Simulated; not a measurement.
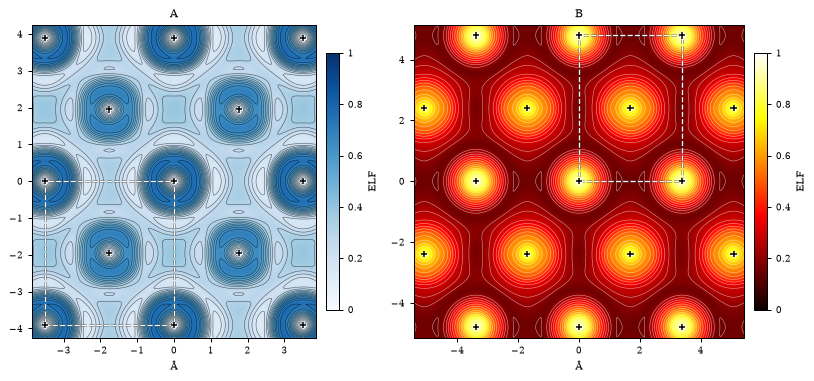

The ELF of 2 systems, each on a plane through atoms (crosses mark nuclei in the plane).

Computed with an electronic-structure code, DFT PBEsol, scalar-relativistic, plane waves, PAW.

System 1: NbRu, the (110) plane of the conventional cell. Space group P4/mmm; changed on purpose from its base cell (strain -0.080 along x and y, +0.040 along z, atoms carried along); computed pressure about 48 GPa in this cell; computed without spin polarisation.

```
Nb Ru
1.0
     2.76000    0.00000    0.00000
     0.00000    2.76000    0.00000
     0.00000    0.00000    3.51520
Nb Ru
1 1
Direct
  0.00000 0.00000 0.00000
  0.50000 0.50000 0.50000
```

System 2: CdAu, the (110) plane of the conventional cell. Space group Pm-3m; changed on purpose from its base cell (strain +0.015 along x and y, +0.015 along z, atoms carried along); computed pressure about −6 GPa in this cell; computed without spin polarisation.

```cif
data_structure
_symmetry_space_group_name_H-M 'P 1'
_symmetry_Int_Tables_number 1
_cell_length_a 3.3901
_cell_length_b 3.3901
_cell_length_c 3.3901
_cell_angle_alpha 90.000
_cell_angle_beta 90.000
_cell_angle_gamma 90.000
_cell_volume 38.96
loop_
_atom_site_label
_atom_site_type_symbol
_atom_site_fract_x
_atom_site_fract_y
_atom_site_fract_z
_atom_site_occupancy
Cd1 Cd 0.50000 0.50000 0.50000 1
Au1 Au 0.00000 0.00000 0.00000 1
```

> Match each panel to its system.

Panel A is system 1, NbRu: the plane holds Nb and Ru. Nb–Ru (2.63 Å): the ELF is about 0.25 at the midpoint; no localised pair shows between them. Panel B is system 2, CdAu: the plane holds Cd and Au. Cd–Au (2.94 Å): the ELF is about 0.20 at the midpoint (no localised pair shows between them).

Time and hardware: of two timed runs behind this (PBEsol single point; inputs of 2 atoms), the shorter took 5.2 s of wall time and the longer 9.5 s, on one thread of Arm Neoverse V2. Launch command: `dft run input.yaml --threads 1 --pin off --max-ram 2560MiB --backend cpu --events-out ev --progress --plain --runs-dir out`. The hosts were shared, and the program was a development build.
